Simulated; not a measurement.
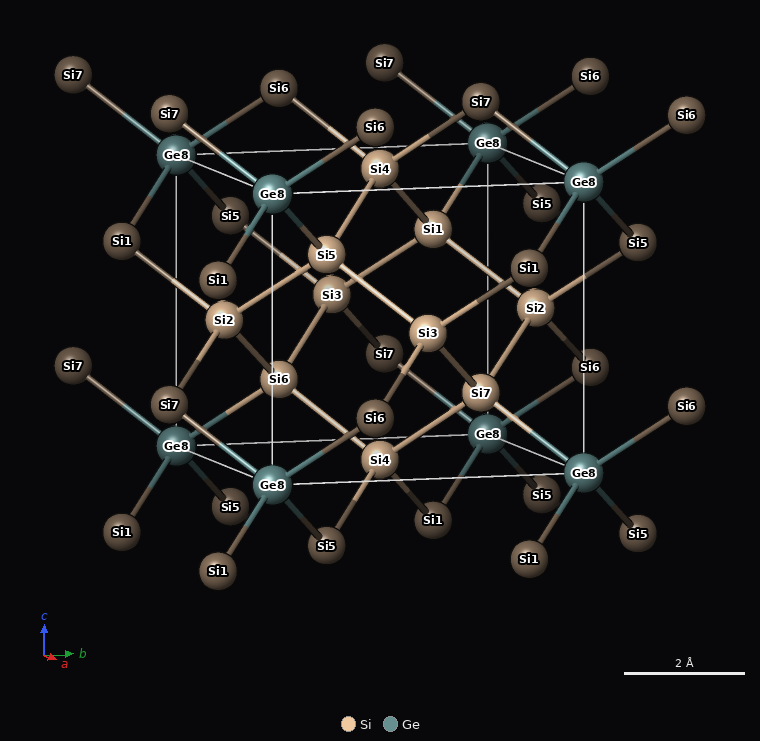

Figure 1. The structure as given in the input (ball-and-stick view of the cell of the calculation, set on other vectors, seen slightly off an axis; neighbours outside the cell are drawn fainter; atoms are numbered from 1 in the order of the input). Near neighbours in the crystal (not all of them lie inside the picture): Si has 1 Ge at 2.31 Å and 3 Si at 2.28 to 2.29 Å; Si has 4 Si at 2.28 to 2.29 Å; Ge has 4 Si at 2.31 Å.

# Run report: GeSi$_{7}$, single-point calculation

System: GeSi$_{7}$ (8 atoms in the cell).
Method: DFT r2SCAN, scalar-relativistic, plane waves, PAW, no spin polarisation.

The structure derives from a Materials Project entry. It belongs to a series of runs on one base structure; here: strain -0.1000 x Voigt [0, 1, 0, 0, 0, 0], atoms carried along. Figures and captions count atoms from 1; the log counts them from 0 in places.

## What the program printed
```
Engine: dft, x86_64-unknown-linux-gnu
Pseudopotentials: kind: paw
Pseudopotential: Si, paw, valence charge 4, recommended cutoff 500 eV (meta_gga), Si.paw
Pseudopotential: Ge, paw, valence charge 14, recommended cutoff 500 eV (meta_gga), Ge.paw
Functional definition: r2SCAN
  parameter k0 = 0.174
  parameter k1 = 0.065
  parameter a1 = 4.9479
  exchange = r2scan_x(k0 = k0, k1 = k1, a1 = a1)
  correlation = r2scan_c
Crystal: 8 atoms, lattice volume = 147.137 Å³
Basis set: ecut = 500 eV, 3713 PW (Γ), exchange–correlation on 160×144×160 points (64 copies of the dense FFT grid, shifted against one another)
Bands: 29, of which v1, the nominal top of the filled ones, is band 21 counted from 1 (20 counted from 0)
Symmetry: 8 space group operations
Space group: P-42m (ITA 111), of the structure as read, at distance tolerance 5.3e-5 Å
k-points: 40 of 216 (time reversal used)
Non-local potential: Si, projectors of the file, l = 0: 2, l = 1: 2, l = 2: 2
Non-local potential: Ge, projectors of the file, l = 0: 2, l = 1: 2, l = 2: 3, l = 3: 1
PAW form: soft (Blöchl's): semilocal exchange-correlation on the pseudo side does not see the compensation charge
PAW frozen core: Si, regenerated for the run's functional (the file was generated under x = pbe(κ = 0.804, μ = 0.2195149727645171), c = pbe(β = 0.06672455060314922))
PAW frozen core: Ge, regenerated for the run's functional (the file was generated under x = pbe(κ = 0.804, μ = 0.2195149727645171), c = pbe(β = 0.06672455060314922))
PAW one-centre angular grid: Si, 302 points (default); XC on 160 Gauss nodes
PAW one-centre angular grid: Ge, 590 points (default); XC on 160 Gauss nodes
Initial density: superposition of atomic densities (neutral atoms: chi_scale 0, normalization atom), corrected by the library's trained network
Initial wavefunctions: pseudopotential atomic-orbital guess
Functional: x = r2scan, c = r2scan; τ floored in thin density (d = 2e-4 eV/Å³)
SCF iter   1: F=—  HF=-8775.387427 eV  |F-HF|=—  |Δ(HF+E_count)|=         —  Δρ=4.55e-3  dr2=3.05e-2  dr2_τ=6.32e-2  ethr=1.77e-3  ⟨swp⟩=7.5  Hψ=6190  notcnv=0  defer=6
preconditioner: auto → Kerker (q_TF=auto, 2.214 Å⁻¹)  [metal: Δε(μ)=0.020 eV  Ē_g=8.798 eV  σ=0.050 eV  W_gap=0.22  n_scr=26 (ndim 8)  ℏωp=17.3 eV  f_vac=0.000  D(μ)=1.08/eV (n_scr^D=4)]
SCF iter   2: F=—  HF=-8775.465493 eV  |F-HF|=—  |Δ(HF+E_count)|=   7.81e-2  Δρ=2.80e-3  dr2=1.02e-2  dr2_τ=6.42e-5  ethr=7.26e-5  ⟨swp⟩=2.1  Hψ=2537  notcnv=0  defer=112
SCF iter   3: F=—  HF=-8775.464926 eV  |F-HF|=—  |Δ(HF+E_count)|=   5.67e-4  Δρ=1.42e-3  dr2=3.02e-3  dr2_τ=2.34e-5  ethr=2.43e-5  ⟨swp⟩=2.0  Hψ=1248  notcnv=0  defer=112
SCF iter   4: F=—  HF=-8775.464564 eV  |F-HF|=—  |Δ(HF+E_count)|=   3.62e-4  Δρ=2.17e-4  dr2=9.20e-5  dr2_τ=6.31e-7  ethr=7.20e-6  ⟨swp⟩=2.6  Hψ=1661  notcnv=0  defer=112
SCF iter   5: F=—  HF=-8775.464580 eV  |F-HF|=—  |Δ(HF+E_count)|=   1.55e-5  Δρ=6.90e-5  dr2=1.19e-5  dr2_τ=1.61e-7  ethr=2.19e-7  ⟨swp⟩=2.0  Hψ=1883  notcnv=0  defer=112
SCF iter   6: F=—  HF=-8775.464582 eV  |F-HF|=—  |Δ(HF+E_count)|=   2.52e-6  Δρ=1.20e-5  dr2=4.22e-7  dr2_τ=3.62e-9  ethr=2.82e-8  ⟨swp⟩=2.0  Hψ=1891  notcnv=0  defer=112
SCF iter   7: F=-8775.464582 eV  HF=-8775.464582 eV  |F-HF|=1.44e-10  |Δ(HF+E_count)|=   1.08e-7  Δρ=3.54e-6  dr2=3.55e-8  dr2_τ=2.32e-10  ethr=2.38e-10  ⟨swp⟩=14.2  Hψ=8538  notcnv=0
SCF 1 converged in 7 iterations: F = -8775.464582 eV  dr2 = 3.55e-8
  greatest PAW one-centre occupation: 0.998 electrons in one spin orbital (limit 2), on the Ge atom at site 7 (counted from 0), in its partial waves of l = 2
SCF converged after 7 iterations
Free energy (F): -8775.464582 eV
Harris-Foulkes:  -8775.464582 eV  (|F-HF|=1.44e-10)
Internal energy: -8775.463211 eV  (E = F + TS)
E sigma→0 (E₀):  -8775.463897 eV
Entropy (-TS):   -0.001371 eV (-0.171 meV/atom)
Fermi energy:    7.712297 eV
--- Per-component energies (eV) ---
  E_band       = -109.396404
  E_kinetic    = 408.213884
  E_local      = -3135.813300  (includes V_loc(G=0)·N_el)
  E_nonlocal   = 600.942477
  E_hartree    = 1384.821448
  E_xc         = -436.227820
  E_vxc        = -425.094112  (∫ρ·V_xc dr)
  E_paw        = -5672.273388  (= ΣΔE_a)
  E_vpaw       = -345.028919  (= ΣTr[D̂ρ^β])
  E_aug_tail   = 0.000050  (compensation charges beyond the density's cutoff)
  E_vtau       = 17.740219  (kinetic-family band-sum trace: ∫τ·v_τ [+ j·A + Jᵃ·Aᵃ] dr)
  E_ewald      = -1923.505765
  E_core_change = -1.620797  (= ΣΔE_core)
  E_smearing   = -0.001371  (= −TS)
  E_closure    = 0.000000  (closes the sum)
  Σ components = -8775.464582   (vs F -8775.464582, Δ=0.00e0)
--- Forces (eV/Å), atoms counted from 1 ---
  atom   1  Si    -0.00846410     0.04848883    -0.00846410
  atom   2  Si    -0.00000000     0.00000000     0.00000000
  atom   3  Si    -0.00000000     0.00000000     0.00000000
  atom   4  Si    -0.00000000     0.00000000     0.00000000
  atom   5  Si     0.00846410     0.04848883     0.00846410
  atom   6  Si     0.00846410    -0.04848883    -0.00846410
  atom   7  Si    -0.00846410    -0.04848883     0.00846410
  atom   8  Ge    -0.00000000     0.00000000     0.00000000
  max |Σ_I F_I| component: 4.16e-17 eV/Å
--- Stress (GPa, compression-positive) ---
        9.003989       0.000000       0.000000
        0.000000      17.241646      -0.000000
        0.000000      -0.000000       9.003989
  P = ⅓ Tr σ = 11.7499 GPa (117.499 kbar)
--- Band table (eV; the first three rows and the last of 40) ---
  k-point 0: bands = ["-17.2023", "-17.1992", "-17.1992", "-17.1653", "-17.1570", "-5.7770", "-1.6409", "-1.1701", "-1.1621", "-1.1621", "-0.5757", "-0.4220", "3.7150", "3.7150", "4.6208", "4.6346", "4.6346", "4.6652", "7.3922", "7.3922", "7.6553", "7.7483", "8.1856", "8.5875", "8.7672", "8.7672", "8.8046", "10.1869", "10.6280"]
  k-point 1: bands = ["-17.2023", "-17.1993", "-17.1992", "-17.1653", "-17.1570", "-5.6479", "-2.6266", "-1.3441", "-1.0879", "-0.6120", "-0.4258", "0.2716", "3.4870", "3.4958", "4.2835", "4.2887", "4.7197", "4.7943", "6.7134", "6.9912", "7.5605", "8.2336", "8.3922", "8.6444", "9.1217", "9.3634", "9.4001", "10.3725", "10.7378"]
  k-point 2: bands = ["-17.2024", "-17.1993", "-17.1992", "-17.1652", "-17.1569", "-5.2635", "-3.7259", "-1.1917", "-0.8906", "-0.6449", "-0.4806", "1.8914", "3.1817", "3.2034", "3.6575", "3.6664", "5.0281", "5.1846", "5.2696", "6.2480", "6.6345", "8.7608", "9.6652", "9.7512", "9.8193", "10.0231", "10.8232", "10.8806", "11.9042"]
  k-point 39: bands = ["-17.2025", "-17.1996", "-17.1996", "-17.1646", "-17.1567", "-3.4273", "-2.9411", "-2.9298", "-2.9298", "-0.4219", "-0.1597", "-0.1597", "-0.1495", "5.6046", "5.6588", "5.7676", "5.7676", "6.6371", "6.7357", "6.7357", "6.9012", "9.0000", "9.3531", "9.3531", "9.5459", "10.5729", "10.7051", "10.7051", "11.0508"]
```

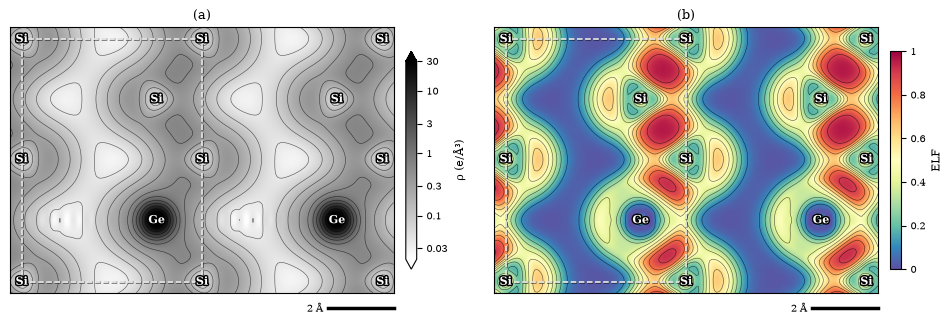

Figure 2. (a) valence electron density; (b) electron localisation function on the (011̄) plane of the conventional cell. Atoms in the plane: Si and Ge. Si–Si (2.29 Å): ρ at the midpoint is about 0.64 e/Å³, a local maximum along the line; the ELF peaks at about 0.95 between the atoms (localised, shared-pair bonding). Si–Ge (2.31 Å): ρ is about 0.62 e/Å³ halfway; the ELF peaks at about 0.95 between the atoms (a covalent bond). Away from the nuclei the density in this plane falls to 0.02 e/Å³ at its lowest. In a PAW calculation such maps are meaningful between the atoms, not at the nuclei.

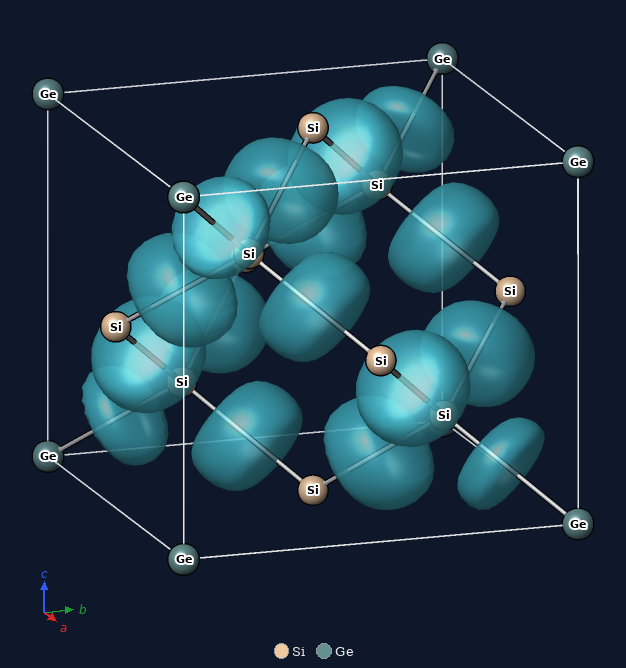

Figure 3. Isosurface of the ELF at 0.75 (cyan), seen slightly off an axis. Only the valence region is drawn (cores and ρ < 0.01 e/Å³ removed). Sticks mark near contacts. The outline is the cell set on symmetry axes. The ELF exceeds this value in four regions between bonded Ge–Si atoms (shared pairs) and twelve regions between bonded Si–Si atoms (shared pairs), counted in one cell of 8 atoms.  Values along some short contacts: Si–Si (2.28 Å): the ELF peaks at about 0.95 between the atoms, which marks localised, shared-pair bonding. Si–Ge (2.31 Å): the ELF peaks at about 0.95 between the atoms, which marks a covalent bond.

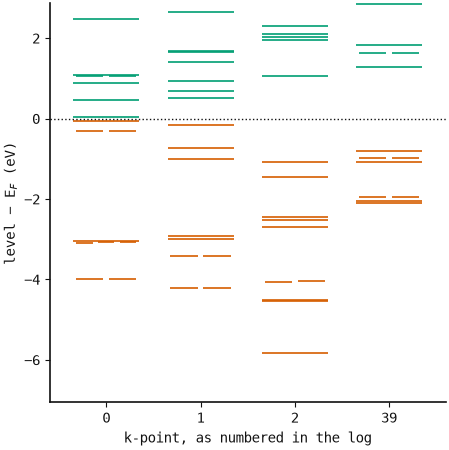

Figure 4. Kohn–Sham levels near the Fermi level (dotted) at the few k-points that the log prints; levels within 0.02 eV of each other stand side by side. The system is metallic on the full mesh.

The run was set up as follows.

## Input file
```yaml
crystal:
  lattice:
    - [5.4679684317, 0.0, 0.0]
    - [0.0, 4.9211715885, 0.0]
    - [0.0, 0.0, 5.4679684317]
  atoms:
    - { symbol: Si, position: [0.2524307582, 0.2524307582, 0.2524307582] }
    - { symbol: Si, position: [0.0, 0.5, 0.5] }
    - { symbol: Si, position: [0.5, 0.5, 0.0] }
    - { symbol: Si, position: [0.5, 0.0, 0.5] }
    - { symbol: Si, position: [0.7475692418, 0.2524307582, 0.7475692418] }
    - { symbol: Si, position: [0.7475692418, 0.7475692418, 0.2524307582] }
    - { symbol: Si, position: [0.2524307582, 0.7475692418, 0.7475692418] }
    - { symbol: Ge, position: [0.0, 0.0, 0.0] }
basis:
  ecutwfc: 500
kpoints:
  mp_grid: { grid: [6, 6, 6] }
hamiltonian:
  xc: r2scan
scf:
  occupations: { method: gaussian, width: 0.05 }
output:
  forces: true
  stress: true
  eigenvalues: true
  write_density: true
  write_potential: true
  elf: true
  volumetric_format: npy
```

Launched with:
```bash
dft run input.yaml --threads 2 --pin off --max-ram 5120MiB --backend cpu --events-out ev --progress --plain --runs-dir out
```

## Summary

```csv
quantity,value
outcome,converged
space group (tolerance 0.01 Å),P-42m (111)
electrons treated,42
free energy,−8775.4646 eV
Fermi energy,7.712 eV
gap on the k-point mesh,none (metallic)
pressure,11.75 GPa
largest force (length of the vector),0.050 eV/Å
hardware,"2 threads of Oxide Virtual Turin-like (Zen 5), 32 GiB of memory available, shared host"
wall time,14 s (CPU time 27 s)
peak memory,0.69 GiB
```
